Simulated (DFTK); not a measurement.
# Rh (Rhodium) (Fm-3m) in DFTK: a series of runs

One crystal, Rh (Rhodium), is run at these levels: PBE; tasks: relaxation of cell and atoms.

All numbers are computed with DFTK 0.8.2; they aren't measurements. Logs are shortened: lines on timing, memory, paths and dates and some standing lists are left out, and cuts for length are marked.

## 1. The crystal as given

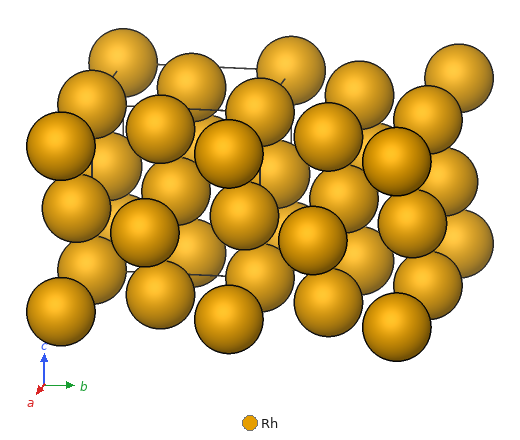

The structure, seen slightly off an axis (rhodium amber).

## 2. Relaxation of cell and atoms, PBE, target pressure 20 GPa, at which the enthalpy is minimised

Contents of run.jl:

```julia
using DFTK
using PseudoPotentialData
using Unitful, UnitfulAtomic
using LinearAlgebra, Printf
include("save.jl")
disable_threading()

# lattice vectors are the columns
lattice = austrip(1u"Å") * [           0.0        1.89785        1.89785;
                  1.89785            0.0        1.89785;
                  1.89785        1.89785            0.0]
symbols   = [:Rh]
positions = [[0.0, 0.0, 0.0]]
pseudopotentials = PseudoFamily("dojo.nc.sr.pbe.v0_4_1.standard.upf")
elements = Dict(s => ElementPsp(s, pseudopotentials) for s in unique(symbols))
atoms    = [elements[s] for s in symbols]

build_model(lattice, positions; symmetries=true) =
    model_DFT(lattice, atoms, positions;
              functionals=PBE(),
              temperature=austrip(0.05u"eV"),
              smearing=Smearing.FermiDirac(),
              kinetic_blowup=BlowupCHV(),
              symmetries)
Ecut  = 51.0  # hartree
kgrid = [8, 8, 8]
tol   = 1e-6
to_GPa = ustrip(uconvert(u"GPa", 1u"hartree/bohr^3"))

model0 = build_model(lattice, positions)
model  = model0
basis0 = PlaneWaveBasis(model; Ecut, kgrid)
display(basis0)
results["steps"] = []
previous = Ref{Any}(nothing)
n = 1
w = 3sqrt(n)  # weight of the strain variables
pressure = 20.0 / to_GPa  # target
unpack(x) = (DFTK.voigt_strain_to_full(x[3n+1:end] / w) * lattice, [lattice \ x[3i-2:3i] for i in 1:n])

function energy_gradient(x)
    cell, pos = unpack(x)
    model = build_model(cell, pos; symmetries=model0.symmetries)
    basis = PlaneWaveBasis(model; Ecut, kgrid, basis0.fft_size)
    ρ0 = isnothing(previous[]) ? guess_density(basis) : previous[].ρ * previous[].basis.dvol / basis.dvol
    scfres = self_consistent_field(basis;
                                   tol,
                                   ρ=ρ0,
                                   nbandsalg=AdaptiveBands(model; n_bands_converge=13),
                                   callback=identity)
    previous[] = scfres
    forces = compute_forces_cart(scfres)
    G = -vcat([lattice' \ (cell' * f) for f in forces]...)
    stress = compute_stresses_cart(scfres)
    σ = (stress + pressure * I) / DFTK.voigt_strain_to_full(x[3n+1:end] / w)'
    G = vcat(G, model.unit_cell_volume * DFTK.full_stress_to_voigt((σ + σ') / 2) / w)
    @printf "step %3d  F = %.8f Ha  max force = %.5f eV/Å  p = %8.4f GPa  V = %.4f Å^3  SCF %d\n" length(results["steps"]) scfres.energies.total ustrip(auconvert(u"eV/Å", maximum(norm, forces))) (-tr(stress) / 3 * to_GPa) ustrip(auconvert(u"Å^3", model.unit_cell_volume)) scfres.n_iter
    push!(results["steps"], Dict("total" => scfres.energies.total, "cell" => rows(eachcol(cell)), "frac" => rows(pos), "forces" => rows(forces), "n_iter" => scfres.n_iter, "stress" => rows(eachrow(stress))))
    scfres.energies.total + pressure * model.unit_cell_volume, G
end

x0 = vcat([lattice * p for p in positions]..., zeros(6))
gtol = 2e-4
function bfgs(x; maxsteps, maxmove=0.3)
    H = Matrix(0.3I, length(x), length(x))  # start Hessian, hartree/bohr^2
    _, g = energy_gradient(x)
    for step in 1:maxsteps
        maximum(abs, g) < gtol && return x, true
        λ, V = eigen(Symmetric(H))
        dx = -V * ((V' * g) ./ abs.(λ))
        dx *= min(1, maxmove / maximum(abs, dx))
        x += dx
        _, gnew = energy_gradient(x)
        dg, Hdx = gnew - g, H * dx
        H += dg * dg' / dot(dg, dx) - Hdx * Hdx' / dot(dx, Hdx)
        g = gnew
    end
    x, maximum(abs, g) < gtol
end
x, relaxed = bfgs(x0; maxsteps=30)
println(relaxed ? "Gradient converged" : "Stopped without reaching the gradient tolerance")
scfres = previous[]
cell, pos = unpack(x)
println("Final lattice vectors (Å)")
display(round.(ustrip.(auconvert.(u"Å", cell')); digits=6))
println("Final reduced positions")
foreach((s, p) -> println(s, "  ", round.(p; digits=6)), symbols, pos)
results["relaxed"] = relaxed
display(scfres.energies)
@printf "Fermi level: %.6f eV\n" ustrip(auconvert(u"eV", something(scfres.εF, NaN)))
forces = compute_forces_cart(scfres)
println("Forces (eV/Å)")
for (s, f) in zip(symbols, forces)
    @printf "%-3s %12.6f %12.6f %12.6f\n" s ustrip.(auconvert.(u"eV/Å", f))...
end
stress = compute_stresses_cart(scfres)
println("Stress (GPa)")
display(round.(stress * to_GPa; digits=4))
println("Levels at the first k-point (eV): ", round.(ustrip.(auconvert.(u"eV", scfres.eigenvalues[1][1:scfres.n_bands_converge])); digits=4))
save_scf!(scfres; forces, stress)
```

Potentials or basis: dojo.nc.sr.pbe.v0_4_1.standard.upf (PBE).

Started as:

```console
$ julia --threads=1 run.jl  # save.jl only writes the numbers to a file and isn't shown; printed stress counts tension as positive; times include loading and compiling
```

Output:

```text
PlaneWaveBasis discretization:

    Ecut                 : 51.0 Ha
    fft_size             : (36, 36, 36), 46656 total points
    kgrid                : MonkhorstPack([8, 8, 8])
    num.   red. kpoints  : 512
    num. irred. kpoints  : 29

    Discretized Model(gga_x_pbe+gga_c_pbe, 3D):
        lattice (in Bohr)    : [0         , 3.58642   , 3.58642   ]
                               [3.58642   , 0         , 3.58642   ]
                               [3.58642   , 3.58642   , 0         ]
        unit cell volume     : 92.26 Bohr³

        atoms                : Rh
        pseudopot. family    : PseudoFamily("dojo.nc.sr.pbe.v0_4_1.standard.upf")

        num. electrons       : 17
        spin polarization    : none
        temperature          : 0.0018375 Ha
        smearing             : DFTK.Smearing.FermiDirac()

        terms                : Kinetic(, blowup=BlowupCHV())
                               AtomicLocal()
                               AtomicNonlocal()
                               Ewald(nothing)
                               PspCorrection()
                               Hartree()
                               Xc(gga_x_pbe, gga_c_pbe)
                               Entropy()
step   0  F = -117.28778326 Ha  max force = 0.00000 eV/Å  p =   8.7495 GPa  V = 13.6715 Å^3  SCF 10
step   1  F = -117.28596347 Ha  max force = 0.00000 eV/Å  p =  21.7420 GPa  V = 13.1425 Å^3  SCF 10
step   2  F = -117.28629052 Ha  max force = 0.00000 eV/Å  p =  19.8854 GPa  V = 13.2111 Å^3  SCF 9
Gradient converged
Final lattice vectors (Å)
3×3 Matrix{Float64}:
 0.0     1.8763  1.8763
 1.8763  0.0     1.8763
 1.8763  1.8763  0.0
Final reduced positions
Rh  [-0.0, -0.0, 0.0]
Energy breakdown (in Ha):
    Kinetic             38.8617521
    AtomicLocal         -73.3411652
    AtomicNonlocal      7.1562604
    Ewald               -93.4248992
    PspCorrection       4.0783121
    Hartree             18.3342513
    Xc                  -18.9502591
    Entropy             -0.0005430

    total               -117.286290520143
Fermi level: 17.363926 eV
Forces (eV/Å)
Rh     -0.000000    -0.000000     0.000000
Stress (GPa)
3×3 StaticArraysCore.SMatrix{3, 3, Float64, 9} with indices SOneTo(3)×SOneTo(3):
 -19.8854    0.0       0.0
   0.0     -19.8854    0.0
   0.0       0.0     -19.8854
Levels at the first k-point (eV): [-61.6733, -29.0859, -29.0859, -29.0859, 9.0649, 14.0644, 14.0644, 14.0644, 16.3, 16.3, 33.4557, 39.1111, 39.1111]
```

Wall time 2 min (1 thread of Intel Xeon 6975P-C (Granite Rapids), shared host); peak memory 1.6 GiB.

Results:

```yaml
Free_energy: -3191.5226 eV
Relaxed_volume: 13.21 Å³/atom
Relaxed_cell: a = 2.653 Å, b = 2.653 Å, c = 2.653 Å, α = 60.00°, β = 60.00°, γ = 60.00°
Space_group_after_relaxing: Fm-3m (No. 225)
Pressure_after_relaxing: 19.9 GPa
Band_gap_on_the_k_mesh: none (metal or under the smearing width)
```

The path:
```csv
step,energy change (eV),largest force (eV/Å),pressure (GPa),volume (Å³)
1,0.0000,0.0000,8.75,13.67
2,0.0495,0.0000,21.74,13.14
3,0.0406,0.0000,19.89,13.21
```

Final structure:
```
CELL_PARAMETERS angstrom
0.00000 1.87630 1.87630
1.87630 0.00000 1.87630
1.87630 1.87630 0.00000
ATOMIC_POSITIONS crystal
Rh 0.00000 0.00000 0.00000
```

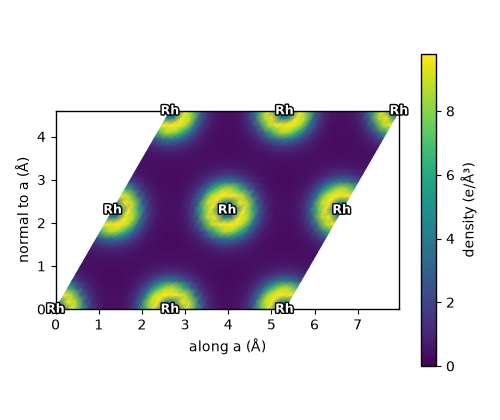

Electron density as the program wrote it (valence pseudo-density) in the ac plane at y = 0.000 (fractional), which holds Rh.

PBE usually gives volumes a little too large and moduli too small. Zero-point motion and thermal expansion aren't in these numbers.

## 3. Relaxation of cell and atoms, PBE, target pressure 30 GPa, at which the enthalpy is minimised

run.jl: that of step 2 with these lines changed.

```diff
@@ -37,3 +37,3 @@
 w = 3sqrt(n)  # weight of the strain variables
-pressure = 20.0 / to_GPa  # target
+pressure = 30.0 / to_GPa  # target
 unpack(x) = (DFTK.voigt_strain_to_full(x[3n+1:end] / w) * lattice, [lattice \ x[3i-2:3i] for i in 1:n])
```

Potentials or basis: dojo.nc.sr.pbe.v0_4_1.standard.upf (PBE).

Started as:

```console
$ julia --threads=1 run.jl  # save.jl only writes the numbers to a file and isn't shown; printed stress counts tension as positive; times include loading and compiling
```

Run time: 2.4 min. Hardware: 1 thread of Intel Xeon 6975P-C (Granite Rapids), shared host; peak memory 1.6 GiB.

It converged, with:

| Property | Result |
| --- | --- |
| Free energy | -3191.4683 eV |
| Relaxed volume | 12.86 Å³/atom |
| Relaxed cell | a = 2.630 Å, b = 2.630 Å, c = 2.630 Å, α = 60.00°, β = 60.00°, γ = 60.00° |
| Space group after relaxing | Fm-3m (No. 225) |
| Pressure after relaxing | 30.0 GPa |
| Band gap on the k mesh | none (metal or under the smearing width) |

The path:
| step | energy change (eV) | largest force (eV/Å) | pressure (GPa) | volume (Å³) |
| --- | --- | --- | --- | --- |
| 1 | 0.0000 | 0.0000 | 8.75 | 13.67 |
| 2 | 0.1310 | 0.0000 | 35.68 | 12.68 |
| 3 | 0.0913 | 0.0000 | 29.38 | 12.88 |
| 4 | 0.0949 | 0.0000 | 29.99 | 12.86 |

Final structure:
```
Rh
1.0
     0.00000    1.85955    1.85955
     1.85955    0.00000    1.85955
     1.85955    1.85955    0.00000
Rh
1
Direct
  0.00000 0.00000 0.00000
```

Levels at points of the mesh, in eV from the Fermi level:
| k point | band 5 | band 6 | band 7 | band 8 | band 9 | band 10 | band 11 | band 12 |
| --- | --- | --- | --- | --- | --- | --- | --- | --- |
| (0.00, 0.00, 0.00) | -8.50 | -3.44 | -3.44 | -3.44 | -1.11 | -1.11 | 16.07 | 21.88 |
| (-0.50, 0.00, 0.00) | -6.74 | -3.53 | -3.53 | 0.62 | 0.63 | 0.63 | 9.33 | 15.58 |
| (-0.50, -0.50, 0.00) | -7.01 | -6.61 | 0.61 | 1.10 | 1.10 | 3.33 | 13.12 | 13.75 |

PBE usually gives volumes a little too large and moduli too small. Zero-point motion and thermal expansion aren't in these numbers.
